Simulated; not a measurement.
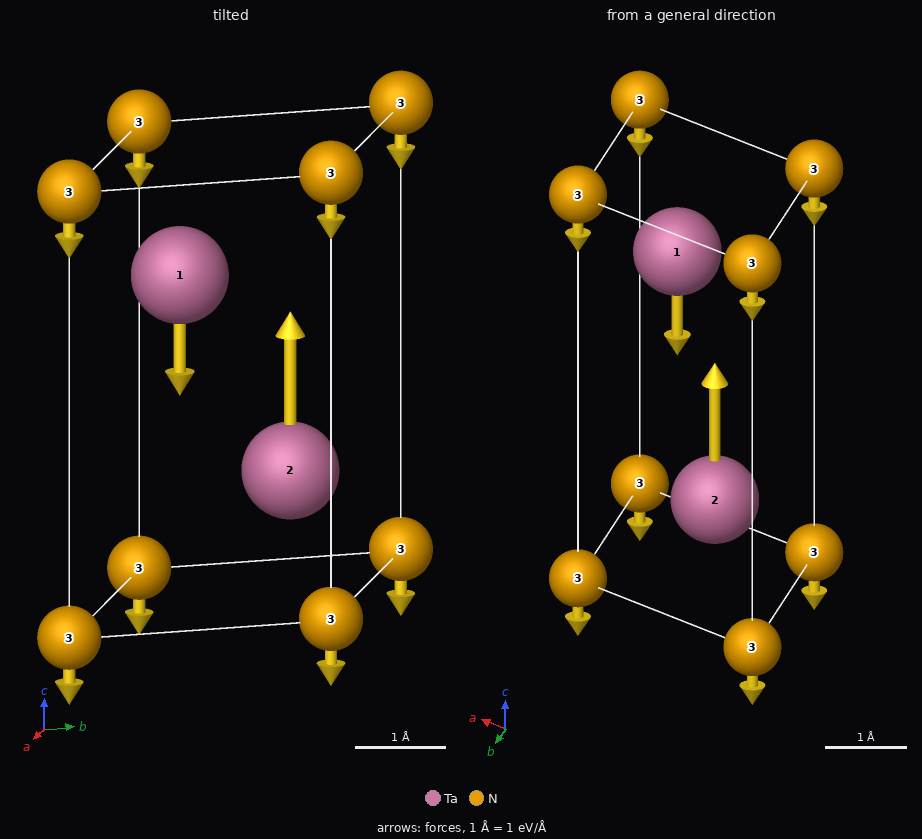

A spheres-only rendering, viewed slightly off an axis and from a general direction. The lines enclose the simulation cell; boundary atoms appear with their images. The arrows are the computed forces on the atoms.

System: Ta2N. Calculation details: DFT PBE, scalar-relativistic, plane waves, PAW; a kinetic-energy cutoff of 420 eV, 15×15×8 k-points, Gaussian smearing of 0.1 eV, no spin polarisation.

**Are the forces small enough to call this converged?**

No. The atoms still feel forces of up to about 1.3 eV/Å, far above a usual threshold of 0.01 to 0.03 eV/Å.

**Which atom feels the largest force?**

Ta2, about 1.3 eV/Å.

Origin of the cell: a structure listed in the Materials Project. The cell was then strained or its atoms displaced on purpose. A calculation with the program used it as input.

Cost: the PBE single point behind this (3 atoms in its input) needed 14 s on one thread (processor not recorded). The program was a development build.
